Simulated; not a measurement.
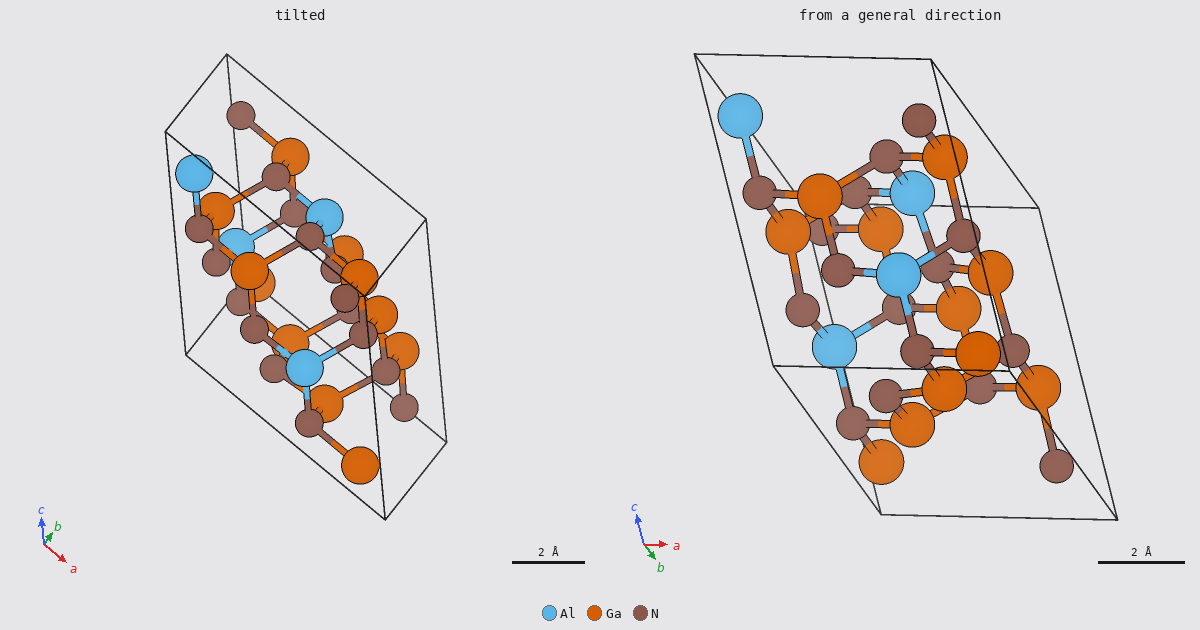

The image is a ball-and-stick drawing of a crystal, viewed slightly off an axis and from a general direction. The supercell is outlined; an atom on or near a face, edge or corner is repeated at each equivalent position. The host is AlGa₃N₄, in a cell of 32 sites, and the cell carries a charge of -1.

### Spot the defect.

A gallium vacancy. Around the empty site lie four N at about 2.1 Å.

The calculation used DFT PBEsol, scalar-relativistic, plane waves, PAW, with a 420 eV plane-wave basis, a 2×2×2 sampling of the Brillouin zone, Gaussian smearing of 0.01 eV, collinear spins.

### Does the defective cell carry a moment?

Yes, a net moment of 2.0 μB per cell in this solution.

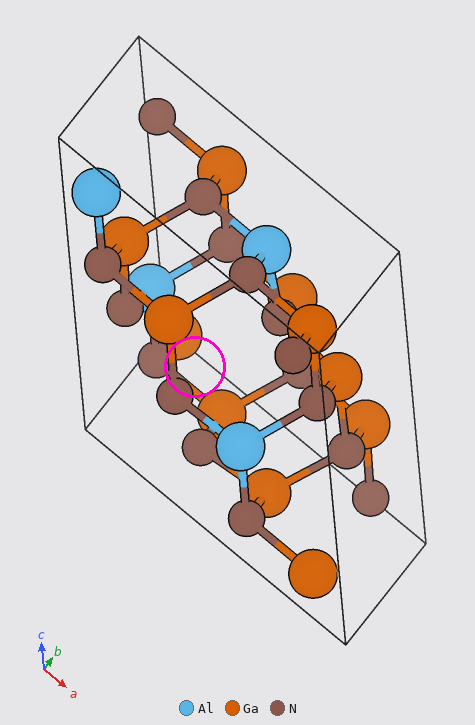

The same cell with a ring at the defect's site.

The atoms were relaxed in the host's cell with the program, DFT PBEsol, scalar-relativistic, plane waves, PAW.

Run time: the PBEsol relaxation behind this (31 atoms in its input) took 51 s of wall time on 4 threads of Intel Xeon Platinum 8259CL (Skylake/Cascade Lake), with a peak memory of 1.4 GiB. The machine was shared with other jobs. The program was a development build.
